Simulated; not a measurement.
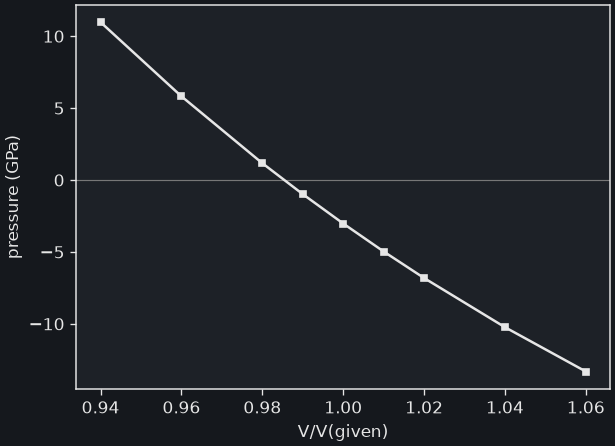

The plot gives the computed pressure against V/V(given).

Calculation: periodic Kohn-Sham DFT of a crystal at fixed atoms, scaled to the stated factor times the given cell; pressure positive in compression, energy less spherical unpolarised free atoms. Level: PBEsol.

Q: For which of these solids was it computed?
A. TiSe₂, P-3m1 (No. 164), 21.7 Å³/atom
B. CaF₂, Fm-3m (No. 225), 13.6 Å³/atom
C. HfRu, Pm-3m (No. 221), 16.8 Å³/atom

A: C, HfRu: pressure from −13.3 GPa to 11.0 GPa. The others give: CaF₂, pressure from −5.850 GPa to −0.251 GPa; TiSe₂, pressure from −5.104 GPa to 3.242 GPa.

For CaF₂, limits of the calculation: PAW files made with PBE; the volumes run don't bracket the minimum of the energy, so any equilibrium value is extrapolated.

For HfRu, limits of the calculation: no spin-orbit coupling on heavy atoms.

For TiSe₂, limits of the calculation: PAW files made with PBE; no gap: field gradients move with the k mesh; the atomic fractions, and in a volume scan the shape, are frozen while scaling, which makes layered, chain and framework solids too stiff.

Run times: 20 timed runs behind this (inputs of 2 to 3 atoms) took 2.2 to 46 s of wall time each (median 15 s), on one thread of various AMD EPYC, Arm Neoverse and Intel Xeon processors. The hosts were shared with other jobs. The program was a development build.
